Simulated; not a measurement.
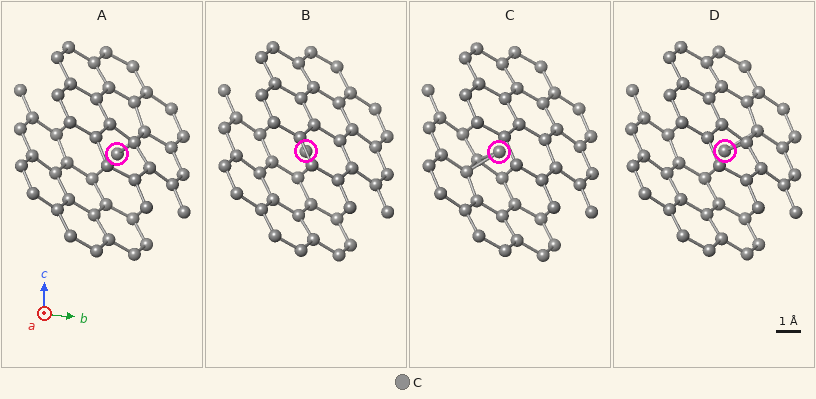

4 geometries from a converged minimum-energy path of a defect cell of composition C (33 atoms in the cell), shuffled. A ball-and-stick model of the atoms within 4.9 Å of the middle of the path, seen along the a axis. The moving atom is ringed, with any periodic copies. Bonds to atoms that aren't drawn are left out.

All numbers below come from an electronic-structure code, DFT PBE+D3(BJ), scalar-relativistic, plane waves, PAW. Run with plane-wave cutoff 420 eV; k-point mesh 2 × 2 × 2; Gaussian smearing 0.02 eV; 5 movable images; climbing image.

**Which frame is the top of the path?**

B. In order along the path, whose images run from 0 to 6: A (image 0, 0.00 eV), D (image 1, +0.15 eV), B (image 3, +1.15 eV), C (image 5, +0.15 eV). A C atom travels furthest, 1.36 Å from end to end, roughly along [−1 −3 0], on a path that bends up to 0.18 Å away from the straight line. At the highest image its nearest neighbour (C) is 1.99 Å away, against 1.48 Å at the start, and the surrounding atoms stand up to 0.11 Å off the mean of their end positions. Breaking: 2 C–C (1.48–1.52 → 2.59–2.80 Å). Forming: 2 C–C (2.59–2.80 → 1.48–1.52 Å).

Limits of the set-up: the periodic images lie only 6.6 Å apart, so the values are limited by the cell's size.

The run took 3.4 min on 4 threads of Arm Neoverse V1 (shared host), peak memory 1.3 GiB.
